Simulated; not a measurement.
# AlSb: what the fields show

Input

```
crystal:
  lattice:
    - [0.0, 3.063, 3.063]
    - [3.063, 0.0, 3.063]
    - [3.063, 3.063, 0.0]
  atoms:
    - { symbol: Al, position: [0.25, 0.25, 0.25] }
    - { symbol: Sb, position: [0.0, 0.0, 0.0] }
kpoints:
  mp_grid: { grid: [12, 12, 12] }
scf:
  occupations: { method: fermi_dirac, width: 0.05 }
hamiltonian:
  xc: lda
  pseudopotentials: { kind: paw }
relax:
  f_tol: 0.002
  max_steps: 80
  cell: {}
output:
  forces: true
  stress: true
  write_density: true
  write_potential: true
  elf: true
  volumetric_format: npy
```

Command:

```sh
dft run input.yaml --threads 1 --pin off --max-ram 2560MiB --backend cpu --events-out ev --progress --plain --runs-dir out
```

Below, planes, directions and counts refer to the conventional cell (a = 6.11 Å, b = 6.11 Å, c = 6.11 Å, α = 90.00°, β = 90.00°, γ = 90.00°).

The fields are those of the relaxed geometry.

Space group F-43m.

Method: DFT, LDA, PAW with the program's default frozen-core files, scalar-relativistic; relaxation of cell and atoms.

In a PAW calculation such maps are meaningful between the atoms, not at the nuclei.

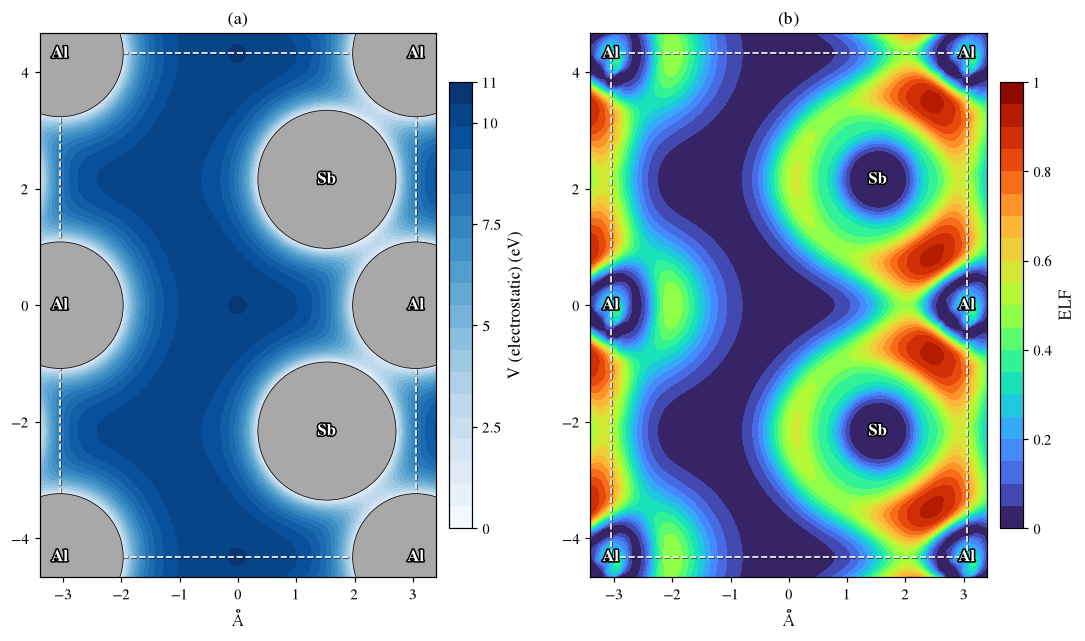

Figure 1. (a) electrostatic potential (local pseudopotential plus Hartree) felt by an electron; (b) electron localisation function on the (110) plane of the conventional cell. Grey discs cover the atomic cores in the potential map.

Interpret the plot.

The section cuts through Al and Sb sites.
Al–Sb (2.64 Å): the ELF peaks at about 0.90 between the atoms: localised, covalent bonding.
Outside the cores the potential energy rises away from the atoms and is highest about 2.6 Å from the nearest atoms; its zero is arbitrary.

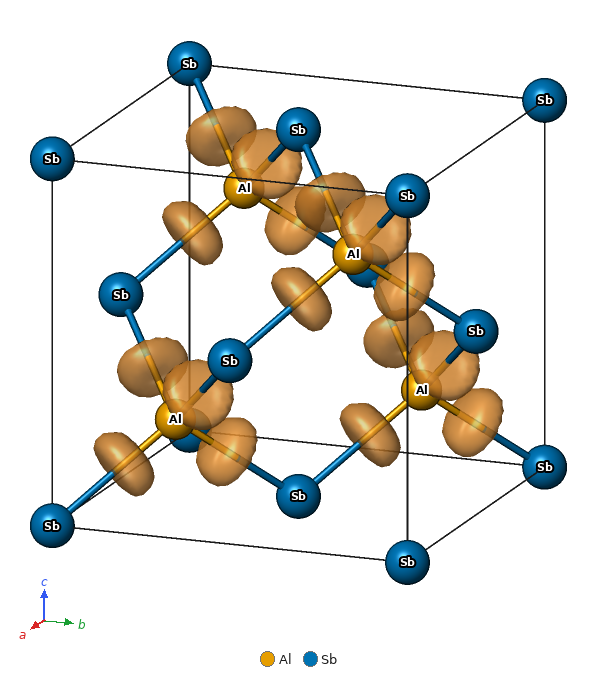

Figure 2. Isosurface of the electron localisation function at 0.8 (orange), seen slightly off an axis. Core shells and regions of very low density are left out. Sticks mark near contacts.

Identify the bonds, lone pairs and shells in this picture.

The surface consists of 16 regions between bonded Al–Sb atoms (shared pairs), counted in one cell of 8 atoms. Regions shared between cells count once.

The LDA relaxation behind this (2 atoms in its input) took 17 s of wall time on one thread of Arm Neoverse V2, with a peak memory of 0.36 GiB. The host was shared, and the program was a development build.
